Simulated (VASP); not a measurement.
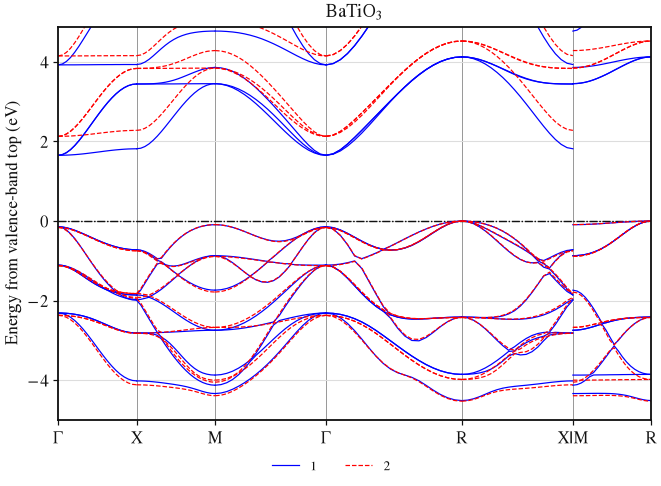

Band structures of cubic perovskite-type BaTiO3, space group Pm-3m (No. 221), 5 atoms in the cell (cubic a = 4.006 Å), by two methods on the same cell. Each is counted from its own valence-band top.

Q: Which curve is which? The methods: r2SCAN, LDA.

A: 1 is LDA; 2 is r2SCAN. LDA gives a gap of 1.65 eV along the path and r2SCAN gives a gap of 2.13 eV along the path.

Settings. LDA: VASP PAW LDA potentials, release 64 (Ba_sv, Ti_sv, O), no spin polarisation, no spin-orbit coupling, 8×8×8 k mesh, 520 eV cutoff, Gaussian smearing of 0.02 eV (VASP 6.6.1). r2SCAN: VASP PAW PBE potentials, release 64 (Ba_sv, Ti_sv, O), no spin polarisation, no spin-orbit coupling, 8×8×8 k mesh, 520 eV cutoff, Gaussian smearing of 0.02 eV (VASP 6.6.1).

The cell is at −7 GPa in LDA and 0 GPa in r2SCAN. LDA, GGA and most meta-GGA functionals understate gaps. BaTiO3 is cubic only at high temperature; at room temperature it is distorted. r2SCAN: the PAW data sets were made with another functional.

Wall-clock times with 5 atoms in the input: LDA band structure, 52 s; r2SCAN band structure, 3.1 min. They ran on 2 MPI ranks of Intel Xeon Platinum 8559C (Emerald Rapids). Launch command: `mpirun -np 2 vasp_std > vasp.out`. The times give a sense of scale, and aren't a controlled comparison. The hosts were shared, so the times are rough.
